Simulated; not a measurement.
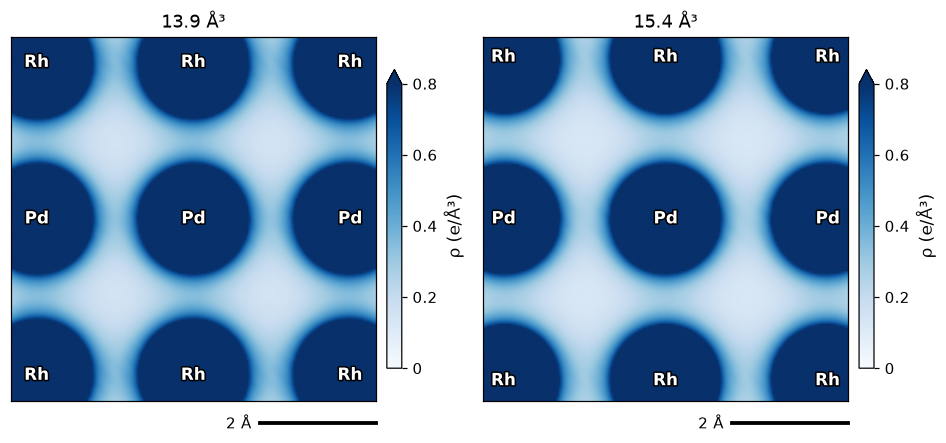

PdRh. The valence electron density of cells scaled evenly to different volumes (given per atom above each panel), on the (011) plane of each (indices in the axes of the cell below), at one length scale and on one colour scale.

A structure from a database of computed crystals, not necessarily the ambient phase.

All numbers below come from Kohn-Sham DFT of a periodic cell, PBE, built-in PAW.

The largest cell:

```cif
data_structure
_symmetry_space_group_name_H-M 'P 1'
_symmetry_Int_Tables_number 1
_cell_length_a 2.7947
_cell_length_b 4.8318
_cell_length_c 2.7947
_cell_angle_alpha 106.810
_cell_angle_beta 60.000
_cell_angle_gamma 106.810
_cell_volume 30.81
loop_
_atom_site_label
_atom_site_type_symbol
_atom_site_fract_x
_atom_site_fract_y
_atom_site_fract_z
_atom_site_occupancy
Pd1 Pd 0.00000 0.00000 0.00000 1
Rh1 Rh 0.50000 0.50000 0.50000 1
```

| volume (Å³/atom) | Pd–Rh contact in the plane (Å) | ρ at its midpoint (e/Å³) | pressure (GPa) | 
| --- | --- | --- | --- |
| 13.92 | 2.698 | 0.347 | 12.5 | 
| 14.81 | 2.755 | ? | ? | 
| 15.40 | 2.791 | 0.292 | −9.0 | 

Estimate the missing row, and compare with the calculation.

Answer. Over the known rows ln ρ falls by 1.86 per Å of Pd–Rh distance (the line through the two), which gives 0.312 e/Å³ at 2.755 Å; the calculation gives 0.312 e/Å³. For the pressure, a straight line in volume between the neighbouring rows gives −0.4 GPa; the calculation gives −2.0, lower because pressure rises ever faster on compression.

Cost: 3 timed runs behind this (PBE single point; inputs of 2 atoms) took 2.6 to 2.7 s of wall time each, on 2 threads of Arm Neoverse V2. Launch command: `dft run input.yaml --threads 2 --pin off --max-ram 5120MiB --backend cpu --events-out ev --progress --plain --runs-dir out`. The hosts were shared, and the program was a development build.
